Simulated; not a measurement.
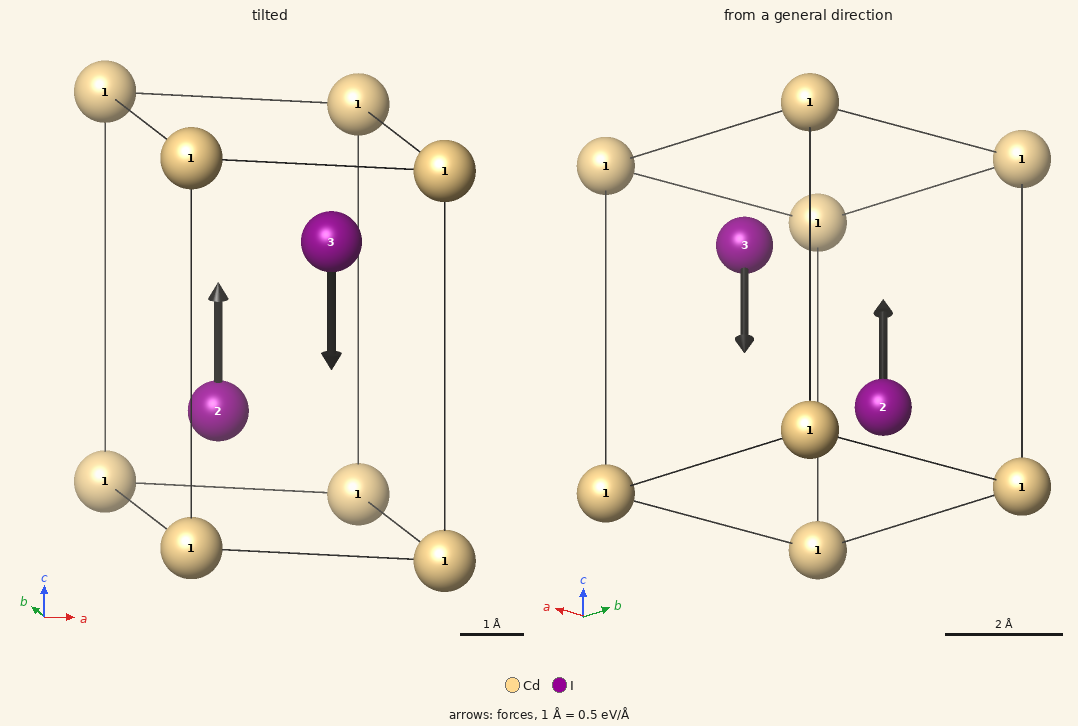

This spheres-only model is shown slightly off an axis and from a general direction. Thin lines show the simulation cell, with boundary atoms drawn in all their periodic places. The arrows are the computed forces on the atoms.

System: CdI₂. Computational set-up: DFT PBE+D3(BJ), scalar-relativistic, plane waves, PAW, an energy cutoff of 420 eV, k-grid 9×9×4, Gaussian smearing of 0.05 eV, no spin polarisation.

> Do the forces show a relaxed structure?

No. The atoms still feel forces of up to about 0.85 eV/Å, far above a usual threshold of 0.01 to 0.03 eV/Å.

> Which atom is pushed hardest?

I2 and I3, about 0.85 eV/Å.

Origin of the cell: a structure as deposited in the Crystallography Open Database. The cell was then strained or its atoms displaced on purpose. It went into a calculation with the program.

The PBE+D3(BJ) single point behind this (3 atoms in its input) took 3.2 s on one thread (processor not recorded). The program was a development build.
